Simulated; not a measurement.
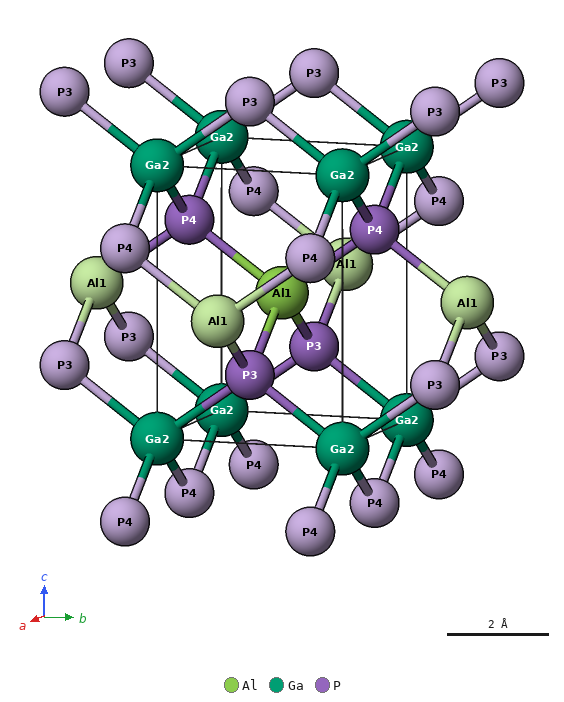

Fig. 1: The input geometry of the first run (ball-and-stick view of the cell of the calculation, seen slightly off an axis; neighbours outside the cell are drawn fainter; atoms are numbered from 1 in the order of the input). Near neighbours in the crystal (not all of them lie inside the picture): Al has 4 P at 2.38 Å; Ga has 4 P at 2.39 Å; P has 2 Al at 2.38 Å and 2 Ga at 2.39 Å.

## AlGaP2: a changed input and its effect

System: AlGaP2 (4 atoms in the cell).
Method of the first run: DFT, r2SCAN, plane waves, PAW, no spin polarisation.

The structure derives from a Materials Project entry. The geometry comes from this level: PBE. Text and figures count atoms from 1; the logs count them from 0 in places.

Input, the first run:
```yaml
crystal:
  lattice:
    - [3.897799483, 0.0, 0.0]
    - [0.0, 3.897799483, 0.0]
    - [0.0, 0.0, 5.4974452357]
  atoms:
    - { symbol: Al, position: [0.5, 0.5, 0.5] }
    - { symbol: Ga, position: [0.0, 0.0, 0.0] }
    - { symbol: P, position: [0.0, 0.5, 0.2512016105] }
    - { symbol: P, position: [0.5, 0.0, 0.7487983895] }
kpoints:
  mp_grid: { grid: [6, 6, 4] }
hamiltonian:
  xc: r2scan
scf:
  occupations: { method: fermi_dirac, width: 0.02 }
relax:
  f_tol: 0.005
  cell: {}
```

Launched with:
```bash
dft run input.yaml --threads 2 --pin off --max-ram 2211MiB --backend cpu --events-out ev --progress --plain --runs-dir out
```

Hardware: 2 threads of Intel Xeon (Sapphire Rapids), 192 GiB of memory available, shared host.

Output, shortened to warnings, some set-up lines, iterations and results (the first run):
```
Basis set: ecut = 500 eV, 2125 PW (Γ), exchange–correlation on 120×120×180 points (64 copies of the dense FFT grid, shifted against one another)
Symmetry: 8 space group operations
k-points: 30 of 144 (time reversal used)
Initial density: superposition of atomic densities (neutral atoms: chi_scale 0, normalization atom), corrected by the library's trained network
[...]
SCF iter   1: F=—  HF=-5851.482633 eV  |F-HF|=—  |Δ(HF+E_count)|=         —  Δρ=6.24e-3  dr2=2.10e-2  dr2_τ=1.86e-2  ethr=1.77e-3  ⟨swp⟩=7.0  Hψ=3180  notcnv=0
SCF iter   2: F=—  HF=-5851.520043 eV  |F-HF|=—  |Δ(HF+E_count)|=   3.74e-2  Δρ=2.20e-3  dr2=6.34e-3  dr2_τ=1.10e-4  ethr=8.07e-5  ⟨swp⟩=3.1  Hψ=1380  notcnv=0
SCF iter   3: F=—  HF=-5851.518177 eV  |F-HF|=—  |Δ(HF+E_count)|=   1.87e-3  Δρ=1.52e-3  dr2=1.16e-3  dr2_τ=1.55e-5  ethr=2.44e-5  ⟨swp⟩=2.3  Hψ=1030  notcnv=0
SCF iter   4: F=—  HF=-5851.518580 eV  |F-HF|=—  |Δ(HF+E_count)|=   4.03e-4  Δρ=5.47e-4  dr2=6.78e-4  dr2_τ=6.05e-6  ethr=4.45e-6  ⟨swp⟩=3.0  Hψ=1082  notcnv=0
SCF iter   5: F=—  HF=-5851.518389 eV  |F-HF|=—  |Δ(HF+E_count)|=   1.90e-4  Δρ=1.34e-4  dr2=1.97e-5  dr2_τ=1.21e-7  ethr=2.61e-6  ⟨swp⟩=2.0  Hψ=660  notcnv=0
[... 23 lines ...]
SCF iter   5: F=—  HF=-5851.529861 eV  |F-HF|=—  |Δ(HF+E_count)|=  1.46e-11  Δρ=3.27e-7  dr2=6.83e-11  dr2_τ=2.09e-12  ethr=1.77e-12  ⟨swp⟩=2.0  Hψ=911  notcnv=0
SCF iter   6: F=—  HF=-5851.529861 eV  |F-HF|=—  |Δ(HF+E_count)|=  5.46e-11  Δρ=1.28e-7  dr2=5.52e-11  dr2_τ=3.72e-13  ethr=1.00e-12  ⟨swp⟩=5.4  Hψ=1895  notcnv=0
SCF iter   7: F=-5851.529861 eV  HF=-5851.529861 eV  |F-HF|=5.46e-12  |Δ(HF+E_count)|=  1.27e-11  Δρ=4.12e-8  dr2=1.83e-12  dr2_τ=6.40e-14  ethr=1.00e-12  ⟨swp⟩=4.0  Hψ=1821  …
SCF 4 converged in 7 iterations: F = -5851.529861 eV  dr2 = 1.83e-12
relax step   4: F+E_penalty+E_count = -5851.52986065 eV  Δ(F+E_penalty+E_count) = +3.109e-4 eV  max|allowed force component| = 8.730e-4 eV/Å  Δτ_max = 0.0000 Å  P = +0.015 …
basis re-selected at this cell: Δ(F+E_penalty+E_count) = +3.109e-4 eV, ΔP = -0.002 GPa vs the last step (what re-selecting the basis moved, of the pressure what is left beyond the Pulay correction that the steps carried, after the strain that the cell walked since its last selection, with what the …
SCF converged after 7 iterations
Free energy (F): -5851.529861 eV
Harris-Foulkes:  -5851.529861 eV  (|F-HF|=5.46e-12)
Internal energy: -5851.529861 eV  (E = F + TS)
E sigma→0 (E₀):  -5851.529861 eV
Fermi energy:    6.777667 eV
--- Per-component energies (eV) ---
  E_band       = -74.663316
  E_kinetic    = 279.376046
  E_local      = -2588.846150  (includes V_loc(G=0)·N_el)
  E_nonlocal   = 504.012367
  E_hartree    = 1193.464294
  E_xc         = -216.541890
  E_vxc        = -221.339417  (∫ρ·V_xc dr)
  E_paw        = -3629.190672  (= ΣΔE_a)
  E_vpaw       = -444.868178  (= ΣTr[D̂ρ^β])
  E_aug_tail   = -0.000042  (compensation charges beyond the density's cutoff)
  E_vtau       = 10.073451  (kinetic-family band-sum trace: ∫τ·v_τ [+ j·A + Jᵃ·Aᵃ] dr)
  E_ewald      = -1392.908951
  E_core_change = -0.894862  (= ΣΔE_core)
  E_smearing   = -0.000000  (= −TS)
  E_closure    = 0.000000  (closes the sum)
  Σ components = -5851.529861   (vs F -5851.529861, Δ=0.00e0)
--- Forces (eV/Å), atoms counted from 1 ---
  atom   1  Al    -0.00000000     0.00000000     0.00000000
  atom   2  Ga    -0.00000000     0.00000000    -0.00000000
  atom   3  P      0.00000000     0.00000000    -0.00087298
  atom   4  P      0.00000000     0.00000000     0.00087298
  max |Σ_I F_I| component: 6.25e-17 eV/Å
--- Stress (GPa, compression-positive) ---
        0.017603       0.000000      -0.000000
        0.000000       0.017603       0.000000
       -0.000000       0.000000       0.008895
  P = ⅓ Tr σ = 0.0147 GPa (0.147 kbar)
--- Relaxed structure (3 steps of the walk, 3 accepted, 1 SCFs on fresh bases) ---
  F+E_penalty+E_count = -5851.52986065 eV   max|allowed force component| = 8.730e-4 eV/Å   (the final SCF, on the basis selected at the relaxed cell)
  cell:  # Å, volume = 81.6654 Å³
    - [3.8678887011046865, 0.0, -1.3738837915141566e-33]
[...]
```

The input of the second run differs as follows (lines with − go, lines with + come):
```diff
-  xc: r2scan
+  xc: pbesol
+output:
+  write_density: true
+  write_potential: true
+  elf: true
+  volumetric_format: npy
```

How does the second run compare with the first run?

The total energies belong to different methods, so their difference says nothing on which is more stable or more accurate. The volume per atom goes from 20.42 to 20.30 Å³. The functional changes from r2SCAN to PBEsol. The SCF takes 23 iterations over all geometry steps against 25. The default cutoff goes from 500 to 420 eV with the change. On the same kind of shared host the second run took about 0.46 times as long.

Output, shortened to warnings, some set-up lines, iterations and results (the second run):
```
Basis set: ecut = 420 eV, 1659 PW (Γ), exchange–correlation on 54×54×80 points (8 copies of the dense FFT grid, shifted against one another)
Symmetry: 8 space group operations
k-points: 30 of 144 (time reversal used)
Initial density: superposition of atomic densities (neutral atoms: chi_scale 0, normalization atom), corrected by the library's trained network
[...]
SCF iter   1: F=—  HF=-5749.759411 eV  |F-HF|=—  |Δ(HF+E_count)|=         —  Δρ=4.09e-3  dr2=2.35e-2  ethr=1.77e-3  ⟨swp⟩=7.6  Hψ=3318  notcnv=0
SCF iter   2: F=—  HF=-5749.750644 eV  |F-HF|=—  |Δ(HF+E_count)|=   8.77e-3  Δρ=1.30e-3  dr2=1.38e-3  ethr=9.05e-5  ⟨swp⟩=3.2  Hψ=1216  notcnv=0
SCF iter   3: F=—  HF=-5749.750531 eV  |F-HF|=—  |Δ(HF+E_count)|=   1.13e-4  Δρ=4.76e-4  dr2=2.40e-4  ethr=5.32e-6  ⟨swp⟩=2.0  Hψ=1009  notcnv=0
SCF iter   4: F=—  HF=-5749.750527 eV  |F-HF|=—  |Δ(HF+E_count)|=   4.33e-6  Δρ=2.36e-4  dr2=6.75e-5  ethr=9.25e-7  ⟨swp⟩=2.0  Hψ=904  notcnv=0
SCF iter   5: F=—  HF=-5749.750526 eV  |F-HF|=—  |Δ(HF+E_count)|=   1.13e-6  Δρ=6.42e-5  dr2=5.48e-6  ethr=2.59e-7  ⟨swp⟩=2.0  Hψ=860  notcnv=0
[... 21 lines ...]
SCF iter   4: F=—  HF=-5749.768130 eV  |F-HF|=—  |Δ(HF+E_count)|=   1.30e-8  Δρ=1.29e-6  dr2=3.40e-9  ethr=1.29e-10  ⟨swp⟩=2.0  Hψ=911  notcnv=0
SCF iter   5: F=—  HF=-5749.768130 eV  |F-HF|=—  |Δ(HF+E_count)|=  5.62e-10  Δρ=4.10e-7  dr2=8.84e-11  ethr=1.31e-11  ⟨swp⟩=2.1  Hψ=669  notcnv=0
SCF iter   6: F=-5749.768130 eV  HF=-5749.768130 eV  |F-HF|=1.91e-11  |Δ(HF+E_count)|=  3.91e-11  Δρ=1.24e-7  dr2=2.58e-11  ethr=1.00e-12  ⟨swp⟩=7.9  Hψ=2918  notcnv=0
SCF 4 converged in 6 iterations: F = -5749.768130 eV  dr2 = 2.58e-11
relax step   4: F+E_penalty+E_count = -5749.76812966 eV  Δ(F+E_penalty+E_count) = +4.419e-4 eV  max|allowed force component| = 1.096e-3 eV/Å  Δτ_max = 0.0000 Å  P = +0.024 …
basis re-selected at this cell: Δ(F+E_penalty+E_count) = +4.419e-4 eV, ΔP = -0.006 GPa vs the last step (what re-selecting the basis moved, of the pressure what is left beyond the Pulay correction that the steps carried, after the strain that the cell walked since its last selection, with what the …
SCF converged after 6 iterations
Free energy (F): -5749.768130 eV
Harris-Foulkes:  -5749.768130 eV  (|F-HF|=1.91e-11)
Internal energy: -5749.768130 eV  (E = F + TS)
E sigma→0 (E₀):  -5749.768130 eV
Fermi energy:    6.725242 eV
--- Per-component energies (eV) ---
  E_band       = -64.163112
  E_kinetic    = 279.787855
  E_local      = -2585.410057  (includes V_loc(G=0)·N_el)
  E_nonlocal   = 505.189530
  E_hartree    = 1187.972696
  E_xc         = -230.153752
  E_vxc        = -208.950968  (∫ρ·V_xc dr)
  E_paw        = -3512.978163  (= ΣΔE_a)
  E_vpaw       = -430.724760  (= ΣTr[D̂ρ^β])
  E_aug_tail   = -0.000107  (compensation charges beyond the density's cutoff)
  E_ewald      = -1395.150441
  E_core_change = 0.974309  (= ΣΔE_core)
  E_smearing   = -0.000000  (= −TS)
  E_closure    = -0.000000  (closes the sum)
  Σ components = -5749.768130   (vs F -5749.768130, Δ=0.00e0)
--- Forces (eV/Å), atoms counted from 1 ---
  atom   1  Al     0.00000000     0.00000000    -0.00000000
  atom   2  Ga     0.00000000     0.00000000    -0.00000000
  atom   3  P     -0.00000000    -0.00000000    -0.00109563
  atom   4  P     -0.00000000    -0.00000000     0.00109563
  max |Σ_I F_I| component: 3.82e-17 eV/Å
--- Stress (GPa, compression-positive) ---
        0.027249      -0.000000       0.000000
       -0.000000       0.027249       0.000000
        0.000000       0.000000       0.018209
  P = ⅓ Tr σ = 0.0242 GPa (0.242 kbar)
--- Relaxed structure (3 steps of the walk, 3 accepted, 1 SCFs on fresh bases) ---
  F+E_penalty+E_count = -5749.76812966 eV   max|allowed force component| = 1.096e-3 eV/Å   (the final SCF, on the basis selected at the relaxed cell)
  cell:  # Å, volume = 81.1834 Å³
    - [3.8607848833705543, 0.0, 2.3012553507862124e-32]
    - [0.0, 3.8607848833705543, 0.0]
    - [3.245683960779774e-32, 0.0, 5.446483363072355]
  atoms:
    - { symbol: Al, position: [0.5000000000000001, 0.5000000000000001, 0.5000000000000001] }
    - { symbol: Ga, position: [1.1642395796024137e-33, 0.0, 3.9443855318276805e-20] }
[...]
```

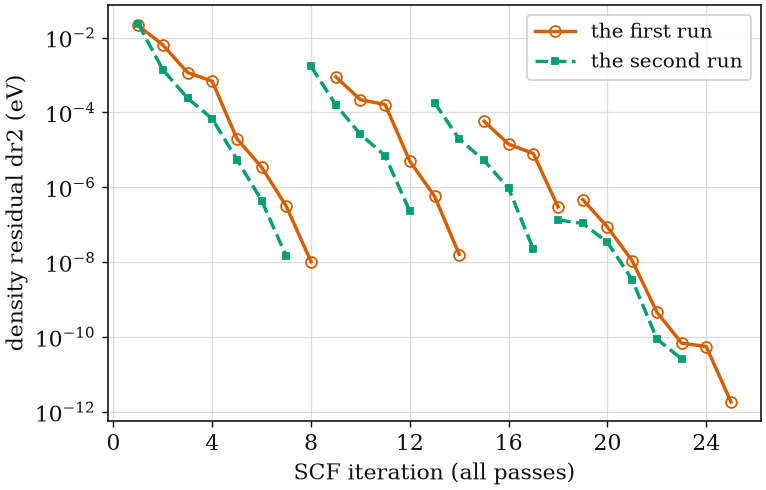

Fig. 2: Convergence of the two runs: density residual dr2 against the SCF iteration. A break in a curve parts two SCF passes. The first run takes 25 iterations in all, and the second run takes 23.

The two runs side by side:

| quantity | the first run | the second run |
| --- | --- | --- |
| outcome | converged | converged |
| free energy per atom (eV) | −1462.8825 | −1437.4420 |
| pressure (GPa) | 0.01 | 0.02 |
| volume per atom (Å³) | 20.42 | 20.30 |
| largest force (eV/Å) | 0.001 | 0.001 |
| SCF iterations | 25 | 23 |
| irreducible k-points | 30 | 30 |
| gap on the mesh (eV) | – | 1.48 |
| wall time (shared host) | 51 s | 24 s |
